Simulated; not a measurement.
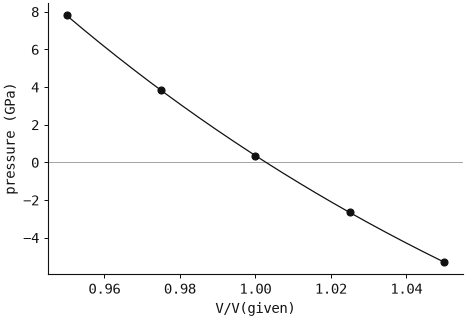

The plot gives the computed pressure against V/V(given).

Calculation: periodic Kohn-Sham DFT of a crystal at fixed atoms, scaled to the stated factor times the given cell; pressure positive in compression, energy less spherical unpolarised free atoms. Level: r2SCAN.

**For which of these solids was it computed?**
A. Sn, I4_1/amd (No. 141), 27.7 Å³/atom
B. MgRh, Pm-3m (No. 221), 14.7 Å³/atom
C. Rb, I4_1/amd (No. 141), 96.1 Å³/atom

B, MgRh: pressure from −5.3 GPa to 7.8 GPa. The others give: Rb, pressure from −0.084 GPa to 0.210 GPa; Sn, pressure from −2.051 GPa to 2.273 GPa.

For Rb, limits of the calculation: the atomic fractions, and in a volume scan the shape, are frozen while scaling, which makes layered, chain and framework solids too stiff.

For Sn, limits of the calculation: the atomic fractions, and in a volume scan the shape, are frozen while scaling, which makes layered, chain and framework solids too stiff.

Run times: 15 timed runs behind this (inputs of 2 atoms) needed 19 to 88 s of wall time each (median 26 s), on one thread (processor not recorded). Launch command of the longest: `dft run input.yaml --threads 1 --pin off --max-ram 2048MiB --backend cpu --events-out ev --progress --plain --runs-dir out`. The program was a development build.
